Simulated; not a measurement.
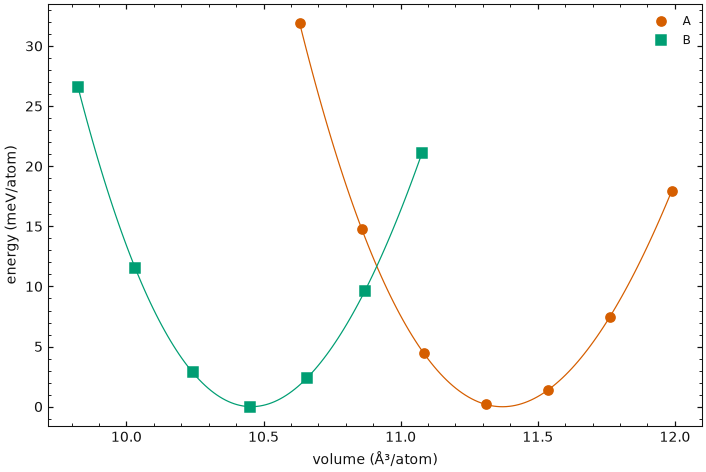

The figure compares two calculations of the energy against volume, each curve from its own zero. The first is for AlN, space group P6_3mc (No. 186).

The cell holds 4 atoms.

Calculation: all-electron LAPW DFT, no spin polarisation; energies at scaled volumes of the given cell, shape and fractions fixed, counted from the fit's minimum, third-order Birch-Murnaghan fit. Level: PBEsol.

k mesh 10×10×6; occupations Fermi–Dirac; smearing width 0.05 eV; potentials all electron LAPW, scalar relativistic; program settings basis error eV/atom 0.001.

In the second, Al is replaced by Ga on all its sites, which gives GaN in the same structure. The second calculation uses k mesh 10×10×5.

Question: Which of A and B is the second calculation, and what did the change do?

Answer: A. The equilibrium volume rises from 10.46 to 11.37 Å³/atom (+8.7 %) and the bulk modulus falls from 201 to 189 GPa (−6.0 %).

For both, limits of the calculation: the atomic fractions, and in a volume scan the shape, are frozen while scaling, which makes layered, chain and framework solids too stiff.

V0 and the bulk modulus come from third-order Birch–Murnaghan fits.

Of two timed runs behind this (PBEsol equation of state; inputs of 4 atoms), the shorter needed 2.1 min of wall time and the longer 5.4 min, on 2 threads of AMD EPYC 7R43 (Zen 3) or Arm Neoverse V1. The hosts were shared, so the times are rough. The program was a development build.
